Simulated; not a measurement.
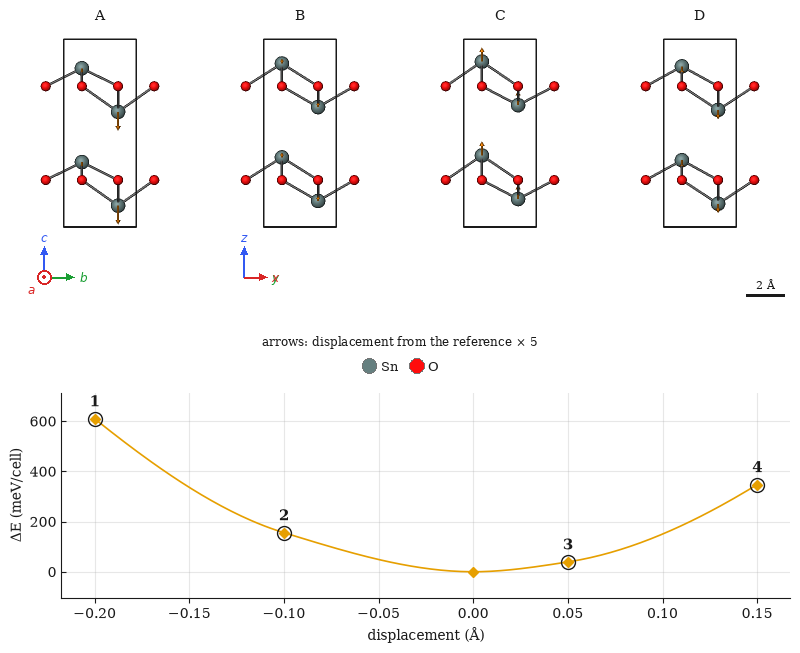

Energy scan for solid SnO (Cmce), in which the whole Sn sublattice is shifted rigidly, along Cartesian [0 0 1], all else fixed. The frames are shuffled; the numbered points of the plot belong to them. The picture is a ball-and-stick view of the cell of the calculation, seen along the a axis. Orange arrows: displacements from the reference.

Computed with DFT r2SCAN, scalar-relativistic, plane waves, PAW. Set-up: plane-wave cutoff 500 eV; k-point mesh 10 × 10 × 4; occupations gaussian; smearing width 0.03 eV; no spin polarisation. Energies (free energies at the smearing named) are counted from the relaxed crystal.

Question: Which frame belongs to which numbered point?

Answer: Point 1 is frame A (the displacement −0.20 Å, 610 meV/cell); 2 is frame D (the displacement −0.10 Å, 156 meV/cell); 3 is frame B (the displacement 0.05 Å, 39 meV/cell); 4 is frame C (the displacement 0.15 Å, 347 meV/cell). The lowest computed point lies at the displacement 0.00 Å (0 meV/cell). A fit over the points gives a curvature at zero of about 31 eV/Å² per cell. At the highest point the shortest interatomic distance is 2.13 Å, against 2.22 Å in the reference. The distortion takes the space group from Cmce to Cmc2_1.

Limits of the set-up: without a dispersion correction the spacing of layers or molecules that only dispersion holds together is unreliable.

Run times: 5 of the runs behind this (r2SCAN single point; inputs of 8 atoms) needed 46 to 62 s of wall time each (median 51 s), on 2 threads of virtual AMD Turin (Zen 5). Launch command: `dft run input.yaml --threads 2 --pin off --max-ram 5120MiB --backend cpu --events-out ev --progress --plain --runs-dir out`. The hosts were shared, and the program was a development build.
